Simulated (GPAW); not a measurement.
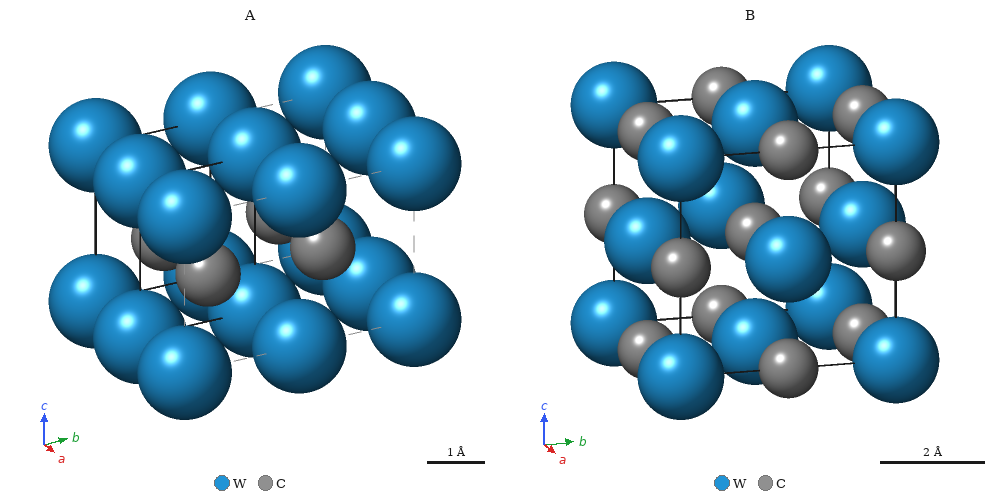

Two structures of WC, each relaxed (cell and atoms) at zero pressure; conventional cells in solid outline, small ones repeated, each panel with its own scale. Alike in all runs: GPAW 26.7.0; functional PBEsol; potentials PAW data sets generated in the run's folder for this functional; cutoff 800 eV; occupations fermi-dirac, width 0.05 eV; no spin polarisation; no spin-orbit coupling.

**Give the type and space group of each panel.**

A: tungsten carbide (WC) type, P-6m2; B: rock salt (NaCl type), Fm-3m.

**Rank them by energy, lowest first.**

A, then B (+438 meV/atom), static energies at zero smearing.

**Collect the results in a table.**

| panel | space group | E − E(lowest) (meV/atom) | volume (Å³/atom) |
| --- | --- | --- | --- |
| A | P-6m2 | 0 | 10.3 |
| B | Fm-3m | 438 | 10.2 |

The starts are database entries or structure types tried for this composition, and the most stable form need not be among them.

Caveat: the grids may change between steps; spin-orbit coupling is left out, which matters for W, if less for volumes and forces than for levels.

Of two timed runs behind this (PBEsol cell relaxation; inputs of 2 atoms), the shorter needed 29 s of wall time and the longer 34 s, on one thread of Arm Neoverse V1 or Arm Neoverse V2. The hosts were shared with other jobs, which can slow a run.
